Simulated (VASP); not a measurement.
**Zn: geometry relaxation (part 2 of 2)**

The same run, continued: Zn (Fm-3m, 1 atom in the cell); Kohn-Sham DFT of a periodic cell, SCAN, VASP PAW PBE potentials, recommended, no spin polarisation (VASP 6.6.1); cutoff 600 eV, 12×12×12 k-mesh, fermi-dirac of 0.05 eV. The structure derives from a Materials Project entry. The run did not end well. The settings of this run were made unusual or wrong on purpose.

Geometry of the input (Å; fractional positions):
```
0.0000  1.9648  1.9648
1.9648  0.0000  1.9648
1.9648  1.9648  0.0000
Zn 0.0000  0.0000  0.0000
```

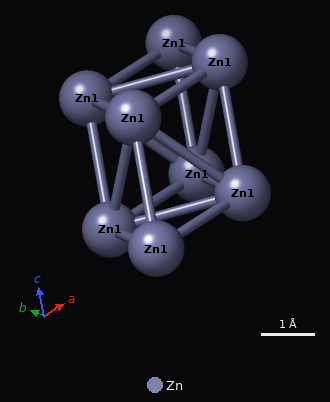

Figure 1. The geometry at step 1 of the log (ball-and-stick view of the cell of the calculation, seen slightly off an axis; atoms are numbered from 1 in the order of the input).

### Parts of OUTCAR, continued
```
   k-points           NKPTS =     72   k-points in BZ     NKDIM =     72   number of bands    NBANDS=     10
   number of dos      NEDOS =    301   number of ions     NIONS =      1
   total plane-waves  NPLWV =  13824
   dimension x,y,z NGX =    24 NGY =   24 NGZ =   24
   dimension x,y,z NGXF=    48 NGYF=   48 NGZF=   48
   ions per type =               1
   NGX,Y,Z   is equivalent  to a cutoff of  14.36, 14.36, 14.36 a.u.
   NGXF,Y,Z  is equivalent  to a cutoff of  28.72, 28.72, 28.72 a.u.
 SYSTEM =  unknown system
   PREC   = accura    normal or accurate (medium, high low for compatibility)
   ISTART =      0    job   : 0-new  1-cont  2-samecut
   ICHARG =      2    charge: 1-file 2-atom 10-const
   ISPIN  =      1    spin polarized calculation?
   LNONCOLLINEAR =      F non collinear calculations
   LSORBIT =      F    spin-orbit coupling
   LASPH  =      T    aspherical Exc in radial PAW
   ENCUT  =  600.0 eV  44.10 Ry    6.64 a.u.   5.55  5.55  5.55*2*pi/ulx,y,z
   NELM   =     65;   NELMIN=  2; NELMDL= -5     # of ELM steps
   EDIFF  = 0.1E-05   stopping-criterion for ELM
   LREAL  =      F    real-space projection
   EDIFFG = -.5E-02   stopping-criterion for IOM
   NSW    =      2    number of steps for IOM
   IBRION =      2    ionic relax: 0-MD 1-quasi-New 2-CG
   NFREE  =      1    steps in history (QN), initial steepest desc. (CG)
   ISIF   =      3    stress and relaxation
   ISYM   =      2    0-nonsym 1-usesym 2-fastsym
   POTIM  = 0.5000    time-step for ionic-motion
   TEBEG  =    0.0;   TEEND  =   0.0 temperature during run
   PSTRESS=    0.0 pullay stress
   NELECT =      12.0000    total number of electrons
   NUPDOWN=      -1.0000    fix difference up-down
   EMIN   =  10.00;   EMAX   =-10.00  energy-range for DOS
   EFERMI =   0.00;   METHOD = LEGACY
   ISMEAR =    -1;   SIGMA  =   0.05  broadening in eV -4-tet -1-fermi 0-gaus
   EFERMI_NEDOS =   21; number of points for ismear=-14 and -15
   IALGO  =     38    algorithm
   IMIX   =      4    mixing-type and parameters
     AMIX     =   0.40;   BMIX     =  1.00
     AMIX_MAG =   1.60;   BMIX_MAG =  1.00
  volume/ion in A,a.u.               =      15.17       102.37
  Fermi-wavevector in a.u.,A,eV,Ry     =   1.514069  2.861175 31.190044  2.292404
  Thomas-Fermi vector in A             =   2.623775
   LORBIT       =      0    0 simple, 1 ext, 2 COOP (PROOUT), +10 PAW based schemes
   METAGGA = SCAN    functional components
   LHFCALC =     F    Hartree Fock is set to
   AEXX    =    0.0000 exact exchange contribution
   IVDW    =     0    specifies the selected vdW correction
   LEPSILON=     F    determine dielectric tensor
   LRPA    =     F    only Hartree local field effects (RPA)
 conjugate gradient relaxation of ions
 non-spin polarized calculation
  energy-cutoff  :      600.00
  volume of cell :       15.17
 maximum number of plane-waves:       532
 NGX is ok and might be reduce to    24
   NGX = 11   NGY = 11   NGZ = 11

--------------------------------------- Ionic step        1  -------------------------------------------

 number of electron      12.0000008 magnetization

 Free energy of the ion-electron system (eV)
  ---------------------------------------------------
  ext. energy  EPLUGINS =         0.00000000
  ---------------------------------------------------
  free energy    TOTEN  =       -13.40953220 eV

  energy without entropy =      -13.40683144  energy(sigma->0) =      -13.40818182

------------------------ aborting loop because EDIFF is reached ----------------------------------------

  FORCE on cell =-STRESS in cart. coord.  units (eV):
  Direction    XX          YY          ZZ          XY          YZ          ZX
  --------------------------------------------------------------------------------------
  -------------------------------------------------------------------------------------
  Total       -0.6381573     -0.6381573     -0.6381573      0.0000000     -0.0000000     -0.0000000
  in kB      -67.4014383    -67.4014383    -67.4014383      0.0000000     -0.0000000     -0.0000000
  external PRESSURE =     -67.4014383 kB  Pullay stress =       0.0000000 kB

 VOLUME and BASIS-vectors are now :
 -----------------------------------------------------------------------------
  energy-cutoff  :      600.00
  volume of cell :       15.17
      direct lattice vectors                 reciprocal lattice vectors
     0.000000000  1.964776000  1.964776000    -0.254481936  0.254481936  0.254481936
     1.964776000  0.000000000  1.964776000     0.254481936 -0.254481936  0.254481936
     1.964776000  1.964776000  0.000000000     0.254481936  0.254481936 -0.254481936

 POSITION                                       TOTAL-FORCE (eV/Angst)
 -----------------------------------------------------------------------------------
      0.00000      0.00000      0.00000         0.000000      0.000000      0.000000
 -----------------------------------------------------------------------------------
    total drift:                                0.000000     -0.000000     -0.000000

  FREE ENERGIE OF THE ION-ELECTRON SYSTEM (eV)
  ---------------------------------------------------
  free  energy   TOTEN  =       -13.4095321955 eV

  energy  without entropy=      -13.4068314426  energy(sigma->0) =      -13.40818182

--------------------------------------- Ionic step        2  -------------------------------------------

 number of electron      11.9999993 magnetization

 Free energy of the ion-electron system (eV)
  ---------------------------------------------------
  ext. energy  EPLUGINS =         0.00000000
  ---------------------------------------------------
  free energy    TOTEN  =       -13.44215884 eV

  energy without entropy =      -13.44048511  energy(sigma->0) =      -13.44132197

 E-fermi :   3.4747     XC(G=0): -13.4510     alpha+bet : -8.1970

 val. band max:        3.4590321735   @ k =  -0.4167   0.2500   0.0000
 cond. band min:       3.6252795780   @ k =  -0.4167   0.0833   0.0000
 fundamental gap:      0.1662474044
 Fermi energy:         3.4747206693

 k-point     1 :       0.0000    0.0000    0.0000
  band No.  band energies     occupation
      1      -8.2315      2.00000
      2      -4.6396      2.00000
      3      -4.6396      2.00000
      4      -4.6396      2.00000
      5      -4.1795      2.00000
      6      -4.1795      2.00000
      7      24.0136      0.00000
      8      24.3827      0.00000
      9      24.3831      0.00000
     10      24.3831      0.00000

 k-point     2 :       0.0833    0.0000    0.0000
  band No.  band energies     occupation
      1      -7.9966      2.00000
      2      -4.6628      2.00000
      3      -4.6115      2.00000
      4      -4.6115      2.00000
      5      -4.1875      2.00000
      6      -4.1875      2.00000
      7      20.4748      0.00000
      8      23.5241      0.00000
      9      23.5243      0.00000
     10      24.0487      0.00000

 k-point     3 :       0.1667    0.0000    0.0000
  band No.  band energies     occupation
      1      -7.3176      2.00000
      2      -4.6979      2.00000
      3      -4.5559      2.00000
      4      -4.5559      2.00000
      5      -4.1865      2.00000
      6      -4.1865      2.00000
      7      15.9417      0.00000
      8      22.4195      0.00000
      9      22.4198      0.00000
     10      23.8151      0.00000

 k-point     4 :       0.2500    0.0000    0.0000
  band No.  band energies     occupation
      1      -6.3535      2.00000
      2      -4.5659      2.00000
      3      -4.5451      2.00000
      4      -4.5451      2.00000
      5      -4.1164      2.00000
      6      -4.1163      2.00000
      7      11.6961      0.00000
      8      21.6167      0.00000
      9      21.6170      0.00000
     10      23.4612      0.00000

 k-point     5 :       0.3333    0.0000    0.0000
  band No.  band energies     occupation
      1      -5.7297      2.00000
      2      -4.5875      2.00000
      3      -4.5875      2.00000
      4      -3.9884      2.00000
      5      -3.9884      2.00000
      6      -3.6261      2.00000
      7       7.8298      0.00000
      8      21.1482      0.00000
      9      21.1486      0.00000
     10      23.0628      0.00000

 [... the levels of 18 k-points are left out ...]

 k-point    24 :      -0.4167    0.1667    0.0000
  band No.  band energies     occupation
      1      -5.3336      2.00000
      2      -4.7656      2.00000
      3      -4.4783      2.00000
      4      -4.2687      2.00000
      5      -3.8876      2.00000
      6       0.8101      2.00000
      7       3.2467      1.97931
      8      14.0761      0.00000
      9      18.2691      0.00000
     10      20.5815      0.00000

 [... further k-points ...]

------------------------ aborting loop because EDIFF is reached ----------------------------------------

  FORCE on cell =-STRESS in cart. coord.  units (eV):
  Direction    XX          YY          ZZ          XY          YZ          ZX
  --------------------------------------------------------------------------------------
  -------------------------------------------------------------------------------------
  Total        0.1406731      0.1406731      0.1406731     -0.0000000     -0.0000000      0.0000000
  in kB       16.3190208     16.3190208     16.3190208     -0.0000000     -0.0000000      0.0000000
  external PRESSURE =      16.3190208 kB  Pullay stress =       0.0000000 kB

 VOLUME and BASIS-vectors are now :
 -----------------------------------------------------------------------------
  energy-cutoff  :      600.00
  volume of cell :       13.81
      direct lattice vectors                 reciprocal lattice vectors
    -0.000000000  1.904287621  1.904287621    -0.262565379  0.262565379  0.262565379
     1.904287621 -0.000000000  1.904287621     0.262565379 -0.262565379  0.262565379
     1.904287621  1.904287621 -0.000000000     0.262565379  0.262565379 -0.262565379

 POSITION                                       TOTAL-FORCE (eV/Angst)
 -----------------------------------------------------------------------------------
      1.90429     -0.00000      1.90429         0.000000     -0.000000     -0.000000
 -----------------------------------------------------------------------------------
    total drift:                                0.000000     -0.000000      0.000000

  FREE ENERGIE OF THE ION-ELECTRON SYSTEM (eV)
  ---------------------------------------------------
  free  energy   TOTEN  =       -13.4421588392 eV

  energy  without entropy=      -13.4404851058  energy(sigma->0) =      -13.44132197
```

### CONTCAR
```
Zn
   1.00000000000000
    -0.0000000000000000    1.9042876206687751    1.9042876206687751
     1.9042876206687751   -0.0000000000000000    1.9042876206687751
     1.9042876206687751    1.9042876206687751   -0.0000000000000000
  Zn
     1
Direct
     0.0000000000000000    1.0000000000000000    0.0000000000000000

  0.00000000E+00  0.00000000E+00  0.00000000E+00
```

### Trajectory as extended XYZ (Å, eV, eV/Å), 2 frames, from step=0 to step=1
```
1
Lattice="0.0000 1.9648 1.9648 1.9648 0.0000 1.9648 1.9648 1.9648 0.0000" Properties=species:S:1:pos:R:3:forces:R:3 step=0 energy=-13.40953
Zn    0.0000    0.0000    0.0000    0.0000   0.0000   0.0000
1
Lattice="-0.0000 1.9043 1.9043 1.9043 -0.0000 1.9043 1.9043 1.9043 -0.0000" Properties=species:S:1:pos:R:3:forces:R:3 step=1 energy=-13.44216
Zn    1.9043    0.0000    1.9043    0.0000   0.0000   0.0000
```

### Outcome

```csv
quantity,value
outcome,not converged
space group (tolerance 0.01 Å),Fm-3m (225)
electrons treated,12
free energy,−13.4422 eV
Fermi energy,3.475 eV
gap on the k-point mesh,none (metallic)
pressure,1.63 GPa
final volume,13.81 Å³
largest force (length of the vector) at the end,under 0.001 eV/Å
final cell,"a = 2.693 Å, b = 2.693 Å, c = 2.693 Å, α = 60.00°, β = 60.00°, γ = 60.00°"
hardware,"1 thread of Intel Xeon @ 2.50GHz (Skylake/Cascade Lake), 128 GiB of memory available, shared host"
```

Some settings of this run were drawn to be unusual or wrong (NELM set to 65; NSW set to 2). The run did not converge. Its last values aren't those of a finished run.
